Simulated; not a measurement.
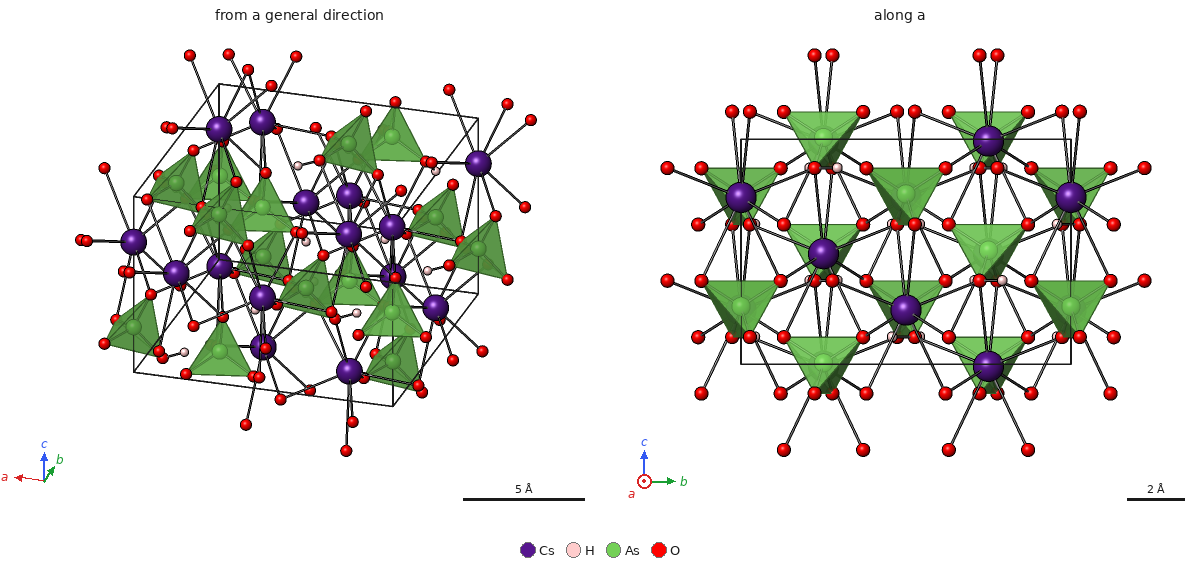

A polyhedral rendering, viewed from a general direction and along the a axis. One conventional unit cell is outlined, and atoms on its boundary appear in each equivalent place. Some atoms of the next cells are drawn as well.

Lattice: a = 11.26 Å, b = 11.71 Å, c = 8.00 Å, α = 90.00°, β = 90.00°, γ = 90.00°.

Bonding distances used: As–O up to 2.15 Å, Cs–O up to 3.94 Å, H–O up to 1.27 Å (cut-off distances).

The composition is CsAsH$_{2}$O$_{4}$.

> To which lattice type does it belong?

Face-centred orthorhombic.

> Describe the environment of the As atoms.

Four O in a tetrahedral arrangement at about 1.7 to 1.8 Å.

> Is the bonded network molecular, chain-like, layered or three-dimensional?

With all bonds counted the structure is a three-dimensional framework. Leaving out the bonds to Cs, what remains is separate AsH2O4 groups.

> What shapes are drawn, and how do they link up?

The polyhedra are AsO4 tetrahedra; they share no atoms with one another.

Origin of the cell: a structure listed in the Materials Project. Earlier steps of the study may have refined or changed the cell and positions. It went into a calculation with the program.

At this level of theory the cell isn't at rest (stretched, at -4 GPa and force components up to 1.1 eV/Å), so its distances can differ from those at equilibrium, the more so the softer the solid.

Timing: the run behind this (16 atoms in its input) took 89 s of wall time on one thread of Arm Neoverse V2. The command was `dft run input.yaml --threads 1 --pin off --max-ram 2560MiB --backend cpu --events-out ev --progress --plain --runs-dir out`. The host was shared, so the time is rough. The program was a development build.
